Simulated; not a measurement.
System: Ti, space group Fm-3m (No. 225).

The given structure:
```xyz
1
Lattice="0.0000 2.0552 2.0552 2.0552 0.0000 2.0552 2.0552 2.0552 0.0000" Properties=species:S:1:pos:R:3 pbc="T T T"
Ti    0.0000    0.0000    0.0000
```

Computed with an electronic-structure code: deformation of a crystal at fixed volume, lengths along the axis scaled against those across it, fractional coordinates fixed, by plane-wave density functional theory with PAW datasets, free energies less that of the undisturbed cell; scalar-relativistic. Level: r2SCAN, no spin polarisation.

- wave cutoff: 500 eV
- k mesh: 28×28×28
- occupations: Gaussian
- smearing width: 0.15 eV
- k shift: (0, 0, 0) (mesh steps)
- start: relaxed
- path: trigonal
- axis direction: (0.5774, 0.5774, 0.5774) (Cartesian unit vector)

Predict the energy change against relative axial ratio. The relative axial ratio takes the values 0.50, 0.71, 1.00, 2.00.

The energy change is 850 meV/atom at relative axial ratio 0.50 and 1828 meV/atom at 2.00; the lowest computed point is at relative axial ratio 1.00 (0 meV/atom).

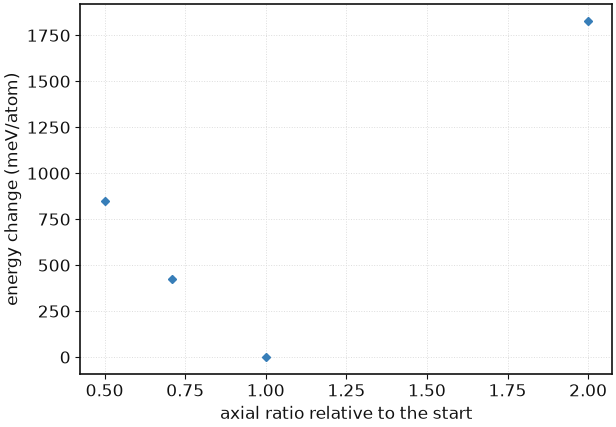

Run times: 4 of the runs behind this (r2SCAN single point) took 15 to 52 s of wall time each, on one thread of Intel Xeon Platinum 8175M (Skylake/Cascade Lake). The hosts were shared, so the times are rough. The program was a development build.
